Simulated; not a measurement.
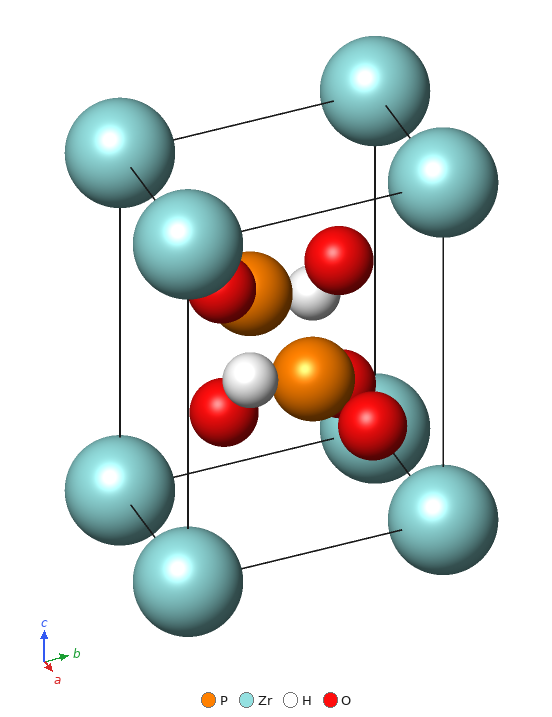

The figure gives a spheres-only picture of the atoms, viewed slightly off an axis. The parallelepiped is the simulation cell.

```xyz
11
Lattice="5.3997 0.0000 0.0000 -2.6999 4.6763 0.0000 0.0000 0.0000 5.5602" Properties=species:S:1:pos:R:3 pbc="T T T"
P    -0.0003    3.1177    1.6569
P     2.7001    1.5586    3.9033
Zr    0.0000    0.0000    0.0000
H    -0.0003    3.1177    3.0803
H     2.7001    1.5586    2.4798
O    -1.2419    3.8346    1.1899
O     0.0000    1.6835    1.1899
O     1.2419    3.8346    1.1899
O     3.9418    0.8417    4.3703
O     2.6999    2.9928    4.3703
O     1.4579    0.8417    4.3703
```

Setup: DFT, PAW plane waves, r2SCAN; cutoff 500 eV, a 6×6×5 mesh of k-points, Fermi-Dirac smearing of 0.1 eV, no spin polarisation.

### How charged are the atoms, by the Bader scheme?

Zr +2.85 e; P +3.69 e; H -0.55 e; O -1.52 e.

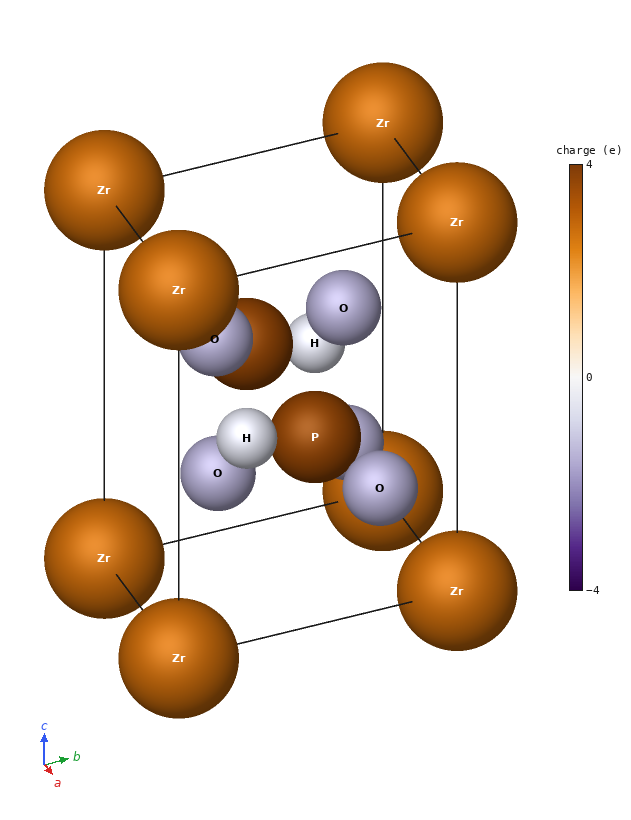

The atoms coloured by those charges.

Where the cell comes from: a structure as deposited in the Crystallography Open Database, scaled to 99.0 % of the listed volume. No relaxation was applied. It went into a calculation with the program.

At this level of theory the cell isn't at rest (forces up to 0.6 eV/Å), so its distances can differ from those at equilibrium, the more so the softer the solid.

Run time: the run behind this (11 atoms in its input) took 2.1 min of wall time on one thread (processor not recorded). The program was a development build.
